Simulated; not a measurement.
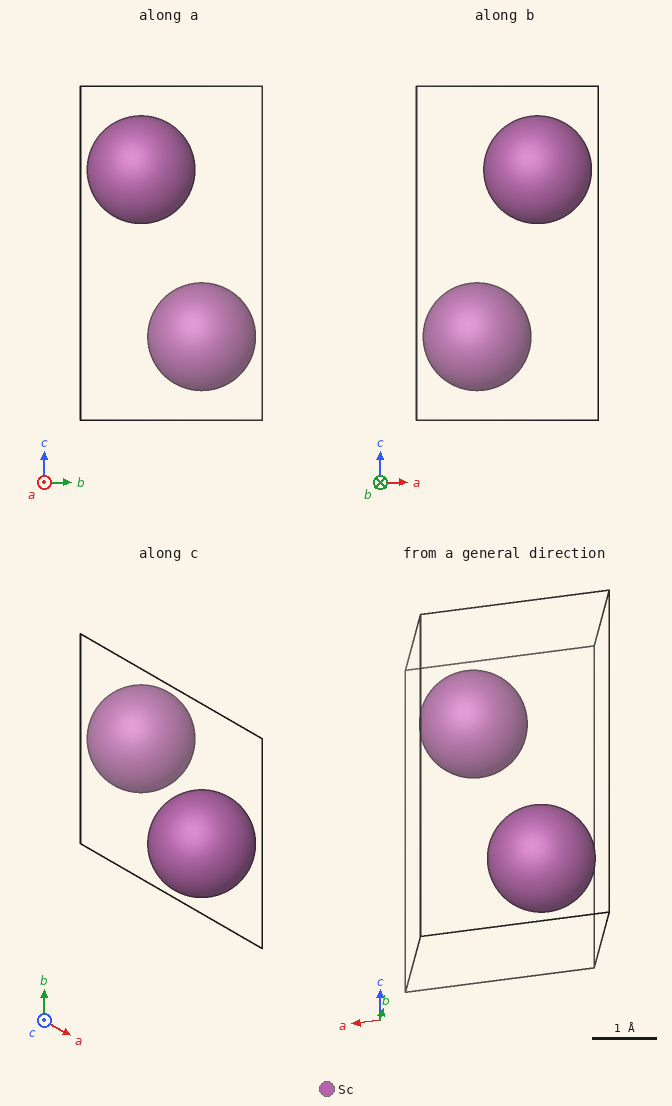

A spheres-only rendering, viewed along the a axis, along the b axis, along the c axis and from a general direction. One conventional unit cell is framed, with atoms on its boundary repeated.

### What is the number of atoms per cell?

2 (scandium), counting shared atoms by their share.

### What kind of lattice is this?

Primitive hexagonal.

### What is the name of this structure type?

Hexagonal close-packed (Mg type).

Origin of the cell: a structure based on an entry of the Crystallography Open Database. Earlier steps of the study may have refined or changed the cell and positions. It was run through an electronic-structure code as a DFT input.

Timing: a run of the PBEsol single point behind this took 0.6 s (wall time) on 4 threads of Intel Xeon Platinum 8259CL (Skylake/Cascade Lake). Shared host; development build.
